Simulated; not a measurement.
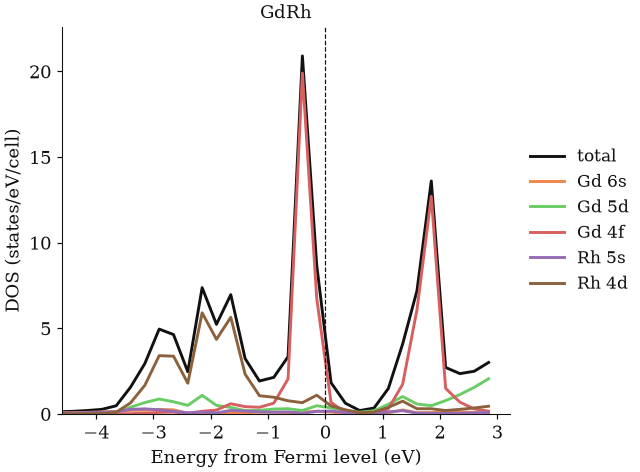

Density of states. Energies are counted from the Fermi level. The partial curves are projected on Löwdin-orthogonalised atomic shells.

System: GdRh, space group Pm-3m (No. 221), 2 atoms in the cell, a database entry, rescaled.

```yaml
crystal:
  lattice:
    - [3.45877, 0.00000, 0.00000]
    - [0.00000, 3.45877, 0.00000]
    - [0.00000, 0.00000, 3.45877]
  atoms:
    - { symbol: Gd, position: [0.00000, 0.00000, 0.00000] }
    - { symbol: Rh, position: [0.50000, 0.50000, 0.50000] }
```

DFT with r2SCAN, PAW plane waves, no spin polarisation, 7×7×7 k mesh, 500 eV cutoff, Fermi-Dirac smearing of 0.1 eV.

Metal or insulator, and how many states lie at the Fermi level?

It is a metal. The density of states at the Fermi level isn't well fixed here: it changes fast, and within 0.3 eV it runs from 0.86 to 16 per eV and cell.

Where is the centre of the Gd 4f band?

Over the range shown, the centre of the Gd 4f weight lies 0.5 eV above the Fermi level, and about 55 % of the shell is filled.

The open f shell carries no moment in this run, so this isn't likely the ground state. This magnetic state lies 4071 meV an atom above the lowest one found. Spin-orbit coupling is left out, which matters for Gd.

Cost: the run behind this (2 atoms in its input) took 2.4 min on one thread (processor not recorded). The program was a development build.
